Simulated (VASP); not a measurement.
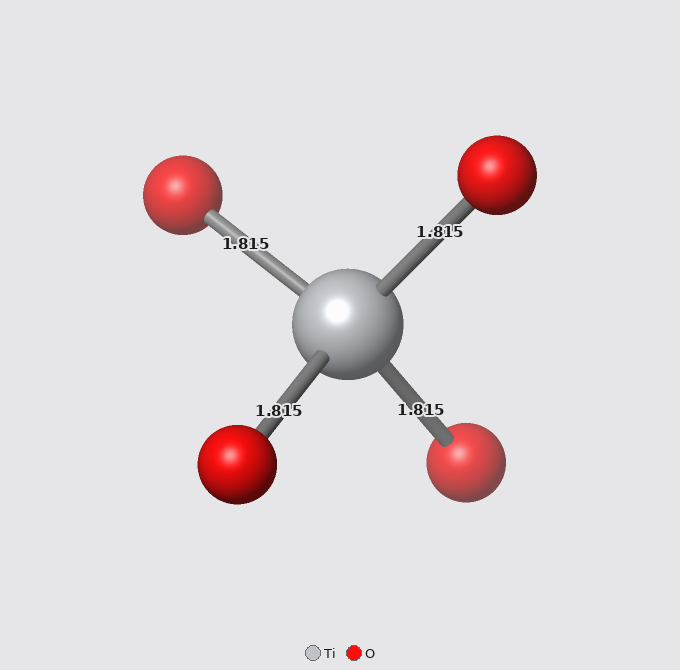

The surroundings of site Ti1 (at 0.467, 0.000, 0.333) in TiO2 (P3_121), with bond lengths in Å.

The cell is taken from a cell listed in the Materials Project, as set up for an electronic-structure calculation.

```
CELL_PARAMETERS angstrom
5.58222 0.00000 0.00000
-2.79111 4.83435 0.00000
0.00000 0.00000 6.08247
ATOMIC_POSITIONS crystal
Ti 0.46694 0.00000 0.33333
Ti 0.00000 0.46694 0.66667
Ti 0.53306 0.53306 0.00000
O 0.58107 0.85143 0.12066
O 0.72963 0.14857 0.54600
O 0.27037 0.41893 0.78733
O 0.85143 0.58107 0.87934
O 0.14857 0.72963 0.45400
O 0.41893 0.27037 0.21267
```

Bond valence s = exp((R0 − d)/b), R0 fitted to published crystal structures with b = 0.37 Å; R0 in Å: Ti3+–O 1.778; Ti4+–O 1.801.

**Which oxidation state of Ti do these bonds support?**

With the Ti3+ parameters the computed sum is 4 × 0.905 = 3.62. With the Ti4+ parameters the computed sum is 4 × 0.963 = 3.85. The sum matches its own assumption best for Ti4+, which also balances the formula's charge.

**And over the whole structure?**

| site | x, y, z | formal valence | bond-valence sum | difference |
| --- | --- | --- | --- | --- |
| Ti1 | 0.467, 0.000, 0.333 | +4 | 3.87 | -0.13 |
| O1 | 0.581, 0.851, 0.121 | −2 | 1.94 | -0.06 |

These sums include all anions within 5 Å. The global instability index (root mean square of the differences over all atoms) is 0.09 v.u.: little strain. The cell was not relaxed for this table, and a volume that is off by a few per cent shifts all sums together.

The PBE single point behind this (9 atoms in its input) took 4.8 min on one MPI rank of Intel Xeon Platinum 8259CL (Skylake/Cascade Lake). The command was `mpirun -np 1 vasp_std > vasp.out`. The host was shared with other jobs, which can slow a run.
